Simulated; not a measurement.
SiO2

Input file:

```
crystal:
  lattice:
    - [3.978480589, 2.296976839, 2.616173912]
    - [-3.978480589, 2.296976839, 2.616173912]
    - [0.0, -4.593953678, 2.616173912]
  atoms:
    - { symbol: Si, position: [0.7121916847, 0.2815331731, 0.5057004717] }
    - { symbol: Si, position: [0.5057004717, 0.7121916847, 0.2815331731] }
    - { symbol: Si, position: [0.2815331731, 0.5057004717, 0.7121916847] }
    - { symbol: O, position: [0.3023814392, 0.6832307594, 0.4851517222] }
    - { symbol: O, position: [0.4851517222, 0.3023814392, 0.6832307594] }
    - { symbol: O, position: [0.6832307594, 0.4851517222, 0.3023814392] }
    - { symbol: O, position: [0.9915888032, 0.3532898034, 0.685366262] }
    - { symbol: O, position: [0.685366262, -0.0084111968, 0.3532898034] }
    - { symbol: O, position: [0.3532898034, 0.685366262, -0.0084111968] }
basis:
  ecutwfc: 500
kpoints:
  mp_grid: { grid: [6, 6, 6] }
hamiltonian:
  xc: r2scan
scf:
  occupations: { method: gaussian, width: 0.05 }
output:
  forces: true
  stress: true
  eigenvalues: true
  write_density: true
  write_potential: true
  elf: true
  volumetric_format: npy
```

Launched as:

```sh
dft run input.yaml --threads 2 --pin off --max-ram 5120MiB --backend cpu --events-out ev --progress --plain --runs-dir out
```

Below, planes, directions and counts refer to the conventional cell (a = 7.96 Å, b = 7.96 Å, c = 7.85 Å, α = 90.00°, β = 90.00°, γ = 120.00°).

Space group R3; a cell that goes back to a database of computed crystals (as listed there, or changed since), not necessarily the ambient phase.

These are results of DFT r2SCAN, scalar-relativistic, plane waves, PAW, not measurements.

Q: What can the converged valence pseudo-density and electron localisation function tell about the bonding?

A: Si–O (1.63 Å): the density is about 1.2 e/Å³ at the midpoint; the ELF peaks at about 0.85 between the atoms; a polar covalent bond.

Q: Metal or insulator at this level of theory?

A: It is gapped, with a Kohn–Sham gap of 6.4 eV at the computed k-points, an upper bound to the gap of this method.

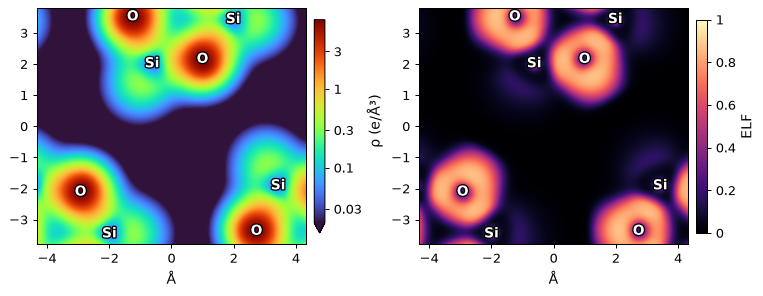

Computed valence pseudo-density and electron localisation function on the (001) plane of the conventional cell, in this order. 

The density is the valence pseudo-density of a PAW calculation; it isn't the true density close to the nuclei.

Cost: the r2SCAN single point behind this (9 atoms in its input) took 11 s of wall time on 2 threads of AMD EPYC 9R45 (Zen 5), with a peak memory of 0.7 GiB. The host was shared, and the program was a development build.
